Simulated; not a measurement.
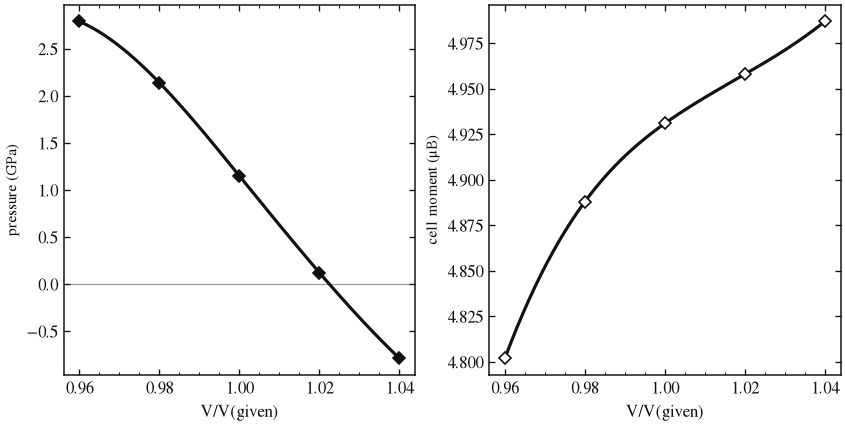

The figure shows the pressure and cell moment against V/V(given) for MnS, space group F-43m (No. 216).

Cell as given: a = 3.960 Å, b = 3.960 Å, c = 3.960 Å, α = 60.00°, β = 60.00°, γ = 60.00°; 2 atoms.

Computed with an electronic-structure code: periodic Kohn-Sham DFT of a crystal at fixed atoms, scaled to the stated factor times the given cell; pressure positive in compression. Level: PBE, collinear spin. The state reached is ferromagnetic.

```json
{"setting": "method", "value": "frozen-core PAW"}
{"setting": "relativity", "value": "scalar"}
{"setting": "k mesh", "value": "10×10×10"}
{"setting": "occupations", "value": "Fermi–Dirac"}
{"setting": "smearing width", "value": "0.03 eV"}
{"setting": "wave cutoff", "value": "420 eV"}
{"setting": "PAW set", "value": "soft_2"}
```

V(given) is 21.95 Å³/atom.

Tabulate the plotted points.

```tsv
V/V(given)	pressure (GPa)	cell moment (μB)
0.96	2.791	4.802
0.98	2.140	4.888
1.00	1.150	4.931
1.02	0.123	4.958
1.04	-0.787	4.987
```

Limits of the calculation: the moment on Mn can depend on the start.

Timing: 5 timed runs behind this (inputs of 2 atoms) took 11 to 33 s of wall time each (median 11 s), on one thread (processor not recorded). The program was a development build.
